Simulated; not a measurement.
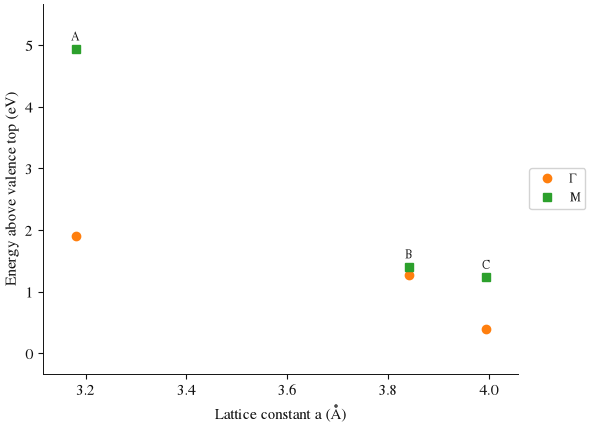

Lowest conduction level at each named k point, counted from the valence-band top at Γ, for three wurtzite crystals against the lattice constant, each in its database cell. All by the program with PBEsol, without spin-orbit coupling, no moments; potentials: built-in PAW.

Q: Which letter is which compound? They are GaP, GaN and GaAs.

A: A is GaN; B is GaP; C is GaAs.

Q: How does the value at Γ change from N to As?

A: GaN 1.91, GaP 1.27 and GaAs 0.40 eV: it falls at each step to the heavier element.

Q: With the valence top at Γ, which of these have their lowest conduction level there too?

A: GaN, GaP and GaAs (direct among these points).

| compound | a (Å) | k mesh | Γ (eV) | M (eV) |
| --- | --- | --- | --- | --- |
| GaN | 3.180 | 10×10×5 | 1.91 | 4.94 |
| GaP | 3.842 | 8×8×4 | 1.27 | 1.41 |
| GaAs | 3.994 | 8×8×4 | 0.40 | 1.23 |

The PAW data sets were made with another functional. LDA, GGA and most meta-GGA functionals understate gaps. The usual form of GaP is zincblende. GaAs: spin-orbit coupling is left out, which matters for As. The usual form of GaAs is zincblende. The cells aren't all at rest for this functional, so they lie at different pressures.

Wall times with 4 atoms in the input: PBEsol single point, 6.3 s on one thread; PBEsol band structure (2 runs), 11 s each on 2 threads. They ran on various Intel Xeon processors. Each time covers all that its run computed. The hosts were shared, and the program was a development build.
